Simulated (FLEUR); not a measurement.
## As: 7 runs along one coordinate

System: As (Cmce, 4 atoms in the cell).
Method: Kohn-Sham DFT of a periodic cell, PBEsol, all-electron, no spin polarisation (FLEUR MaX-R8.1 (later development tree)).

The 7 runs differ only in the geometry, by an even scaling of the cell at fixed fractional positions. The structure derives from an entry of the Crystallography Open Database.

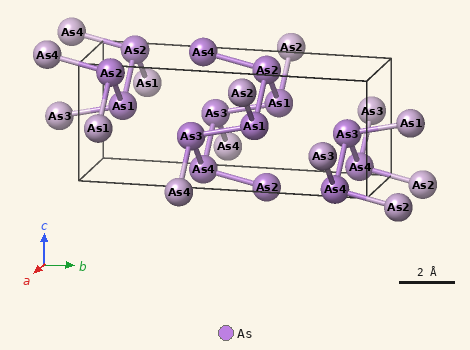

Figure 1. The structure of run 4 (ball-and-stick view of the cell 2 times as large as that of the calculation, set on its symmetry axes, seen slightly off an axis; neighbours outside the cell are drawn fainter; atoms are numbered from 1 in the order of the input). An atom can appear more than once, as a periodic image.

## Input of run 4
```
<?xml version="1.0" encoding="UTF-8" standalone="no"?>
<fleurInput fleurInputVersion="0.39">
   <comment>
      As                                                                                                  
   </comment>
   <calculationSetup>
      <cutoffs Kmax="4.67" Gmax="14.5" GmaxXC="14.5" numbands="0"/>
      <scfLoop itmax="60" minDistance="0.00001" maxIterBroyd="15" imix="Anderson" alpha="0.05" precondParam="0.0" spinf="2.0" sdNocoIR="T"/>
      <coreElectrons ctail="T" frcor="F" kcrel="0" coretail_lmax="0"/>
      <xcFunctional name="PBEs" relativisticCorrections="F"/>
      <magnetism jspins="1"/>
      <soc l_soc="F" theta="0.0" phi="0.0" spav="F"/>
      <expertModes spex="0" secvar="F"/>
      <geometryOptimization l_f="T" forcealpha="1.0" forcemix="BFGS" epsdisp="0.0005" epsforce="0.0002"/>
      <ldaU l_linMix="F" mixParam="0.05" spinf="1.0"/>
   </calculationSetup>
   <cell>
      <bzIntegration valenceElectrons="84.0" mode="hist" fermiSmearingEnergy="0.00183747">
         <kPointListSelection listName="default-1"/>
         <!-- k-points included here -->
         <xi:include xmlns:xi="http://www.w3.org/2001/XInclude" href="kpts.xml"> </xi:include>
      </bzIntegration>
      <!-- symmetry operations included here -->
      <xi:include xmlns:xi="http://www.w3.org/2001/XInclude" href="sym.xml"> </xi:include>
      <bulkLattice scale="1.0">
         <bravaisMatrix>
            <row-1>    3.4487501773949996   -10.3934936852999993     0.0000000000000000</row-1>
            <row-2>    3.4487501773949996    10.3934936852999993     0.0000000000000000</row-2>
            <row-3>    0.0000000000000000     0.0000000000000000     8.4470757769619986</row-3>
         </bravaisMatrix>
      </bulkLattice>
   </cell>
   <atomSpecies>
      <species name="Arsenic (As)" element="As" atomicNumber="33">
         <mtSphere radius="2.1" gridPoints="717" logIncrement="0.017"/>
         <atomicCutoffs lmax="9" lnonsphr="9"/>
         <electronConfig flipSpins="F">
            <coreConfig>(1s1/2) (2s1/2) (2p1/2) (2p3/2) (3s1/2)</coreConfig>
            <valenceConfig>(3p1/2) (3p3/2) (4s1/2) (3d3/2) (3d5/2) (4p1/2) (4p3/2)</valenceConfig>
            <stateOccupation state="(4p1/2)" spinUp="0.500000" spinDown="0.500000"/>
            <stateOccupation state="(4p3/2)" spinUp="1.000000" spinDown="1.000000"/>
         </electronConfig>
         <energyParameters s="4" p="4" d="3" f="4"/>
         <lo type="SCLO" l="1" n="3" eDeriv="0"/>
         <lo type="SCLO" l="1" n="3" eDeriv="1"/>
         <lo type="HELO" l="2" n="4" eDeriv="0"/>
         <lo type="HELO" l="2" n="4" eDeriv="1"/>
         <lo type="SCLO" l="0" n="4" eDeriv="2"/>
         <lo type="SCLO" l="3" n="4" eDeriv="2"/>
      </species>
   </atomSpecies>
   <atomGroups>
      <atomGroup species="Arsenic (As)">
         <relPos label="                   1">.3900000000 -.3900000000 -11.000/25.000</relPos>
         <relPos label="                   2">-.1100000000 .1100000000 -.0600000000</relPos>
         <relPos label="                   3">-.3900000000 .3900000000 11.000/25.000</relPos>
         <relPos label="                   4">.1100000000 -.1100000000 .0600000000</relPos>
         <force calculate="T" relaxXYZ="TTT"/>
      </atomGroup>
   </atomGroups>
   <output dos="F" band="F" slice="F">
      <checks vchk="F" cdinf="F"/>
      <bandDOS minEnergy="-.5*Htr" maxEnergy="0.5*Htr" sigma="0.015" storeEVData="T"/>
      <vacuumDOS vacdos="F" integ="F" star="F" nstars="0" locx1="0.0" locy1="0.0" locx2="0.0" locy2="0.0" nstm="0" tworkf="0.0"/>
      <unfoldingBand unfoldBand="F" supercellX="1" supercellY="1" supercellZ="1"/>
      <plotting iplot="0" polar="F">
         <plot TwoD="T" vec1="  1.0  0.0  0.0" vec2="  0.0  1.0  0.0" vec3="  0.0  0.0  1.0" zero="  0.0  0.0  0.0" file="plot"/>
      </plotting>
      <chargeDensitySlicing numkpt="0" minEigenval="0.0" maxEigenval="0.0" nnne="0" pallst="F"/>
      <specialOutput eonly="F"/>
      <moessbauerParams electricFieldGradient="T" isomerShift="T" coreHyperfine="T" valenceHyperfine="T"/>
      <magneticCircularDichroism mcd="F" energyLo="-10.0" energyUp="0.0"/>
   </output>
  <!-- We include the file relax.xml here to enable relaxations (see documentation) -->
  <xi:include xmlns:xi="http://www.w3.org/2001/XInclude" href="relax.xml"> <xi:fallback/> </xi:include>
</fleurInput>
```

Command:
```bash
inpgen -f crystal.txt -profile fastHighL; mpirun -n 4 fleur_MPI -pe_per_kpt 1
```

Run 2 has the same physical settings and fractional positions; its lattice vectors (Å) are:
```
   1.800335   -5.425667    0.000000
   1.800335    5.425667    0.000000
   0.000000    0.000000    4.409587
```

## Results, with one run withheld

```csv
run,volume per atom (Å³),"free energy per atom, from the lowest run given (meV)",gap on the mesh (eV)
1,21.088,17.03,0.00
2,21.536,?,?
3,21.985,1.20,0.00
4,22.434,0.00,0.00
5,22.882,2.69,0.05
6,23.331,8.92,0.08
7,23.780,18.29,0.11
```

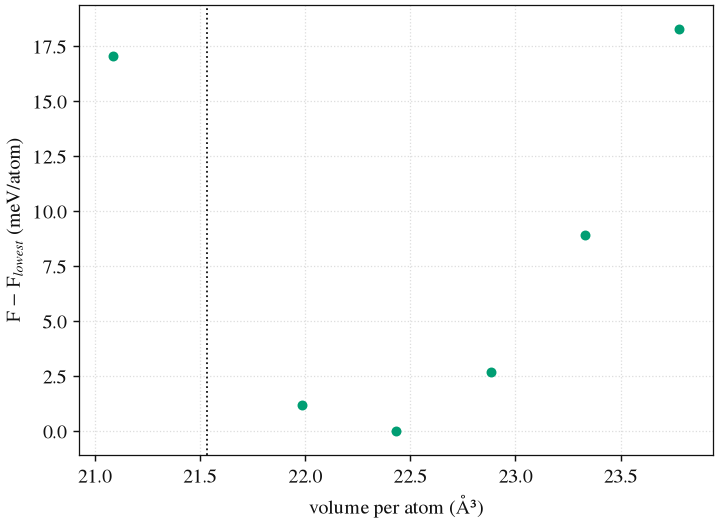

Figure 2. Free energy per atom of the runs given; the dotted line marks run 2.

What should run 2 give?

A cubic polynomial in V^(−2/3) (the Birch–Murnaghan form), fitted to the 6 runs given, misses them by at most 0.01 meV per atom. With x = V^(−2/3) − 0.12527 Å⁻², it reads F = 0.36073 − 1114.5 x + 6.9668e+05 x² + 5.3923e+05 x³ (meV per atom). At run 2 it gives 6.72 meV per atom, and the run itself gives 6.74. The fit has its minimum at 22.340 Å³ per atom, where V d²F/dV² gives 70.7 GPa. Cell shape and fractional positions are held, so this is the stiffness under even scaling; the relaxed bulk modulus wasn't computed. The gap on the mesh lies between 0.00 eV (run 1) and 0.11 eV (run 7); run 2 has 0.00 eV. These are gaps of this functional on this mesh, which can miss the band edges; they aren't the measured gap.

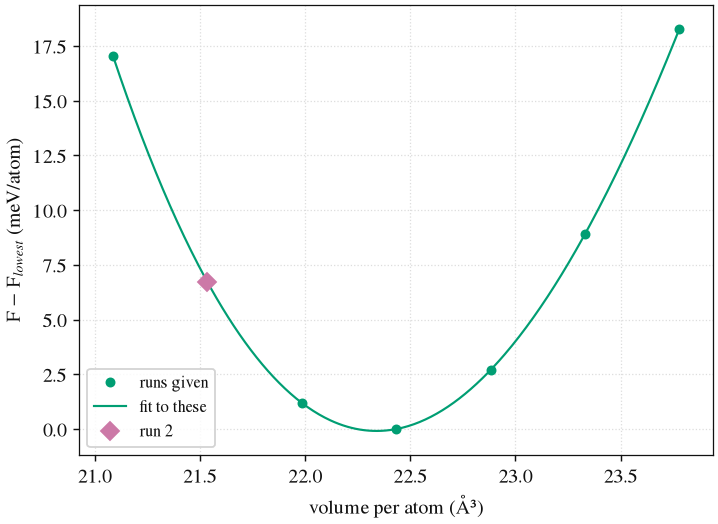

Figure 3. The fit and the withheld run.

## Output (run 2)
```
Welcome to FLEUR        (www.flapw.de)
      MaX-Release 8.1          (www.max-centre.eu)

 ========== k-point set info ==========
 Selected k-point list: default-1
 k-point list type: mesh
 8 x 8 x 6
 Number of k points: 84

 ------------Calculation Setup---------------------------
 Number of MPI-tasks      :            4
 Number of PE/node        :            4
 Number of OMP-threads    :            1
 Using exactly            1  PE per kpt
 k-points in parallel     :            4
 pe's per k-point         :            1
 No of k-point loops      :           21
 Using exactly            1  PE per kpt
 Using exactly            1  PE per kpt
 Using exactly            1  PE per kpt
 Eigenvalue solver        :       lapack
 Number of basis functions:         1188
 Approximate size of matrices (H+S) per k-point:         0.021 GB
 --------------------------------------------------------

 Iteration:     1   Distance:       5.55900096 me/bohr^3

 Iteration:     2   Distance:       5.21931275 me/bohr^3

 Iteration:     3   Distance:       1.89013760 me/bohr^3

 Iteration:     4   Distance:       0.53772459 me/bohr^3

 Iteration:     5   Distance:       0.49843443 me/bohr^3

 Iteration:     6   Distance:       0.08994190 me/bohr^3

 Iteration:     7   Distance:       0.03516355 me/bohr^3

 Iteration:     8   Distance:       0.02173003 me/bohr^3

 Iteration:     9   Distance:       0.00508573 me/bohr^3

 Iteration:    10   Distance:       0.00232398 me/bohr^3

 Iteration:    11   Distance:       0.00053631 me/bohr^3

 Iteration:    12   Distance:       0.00006325 me/bohr^3

 Iteration:    13   Distance:       0.00005688 me/bohr^3

 Iteration:    14   Distance:       0.00000390 me/bohr^3

 ********************************************************************
 Run finished successfully
 Stop message:
   all done
 ********************************************************************
```

Wall-clock times with 4 atoms in the input: PBEsol equation of state (6 runs), 1.9 to 2.4 min each; PBEsol single point, 3.2 min. They ran on 4 MPI ranks of Intel Xeon 6975P-C (Granite Rapids). This isn't a like-for-like benchmark. The hosts were shared, so the times are rough.
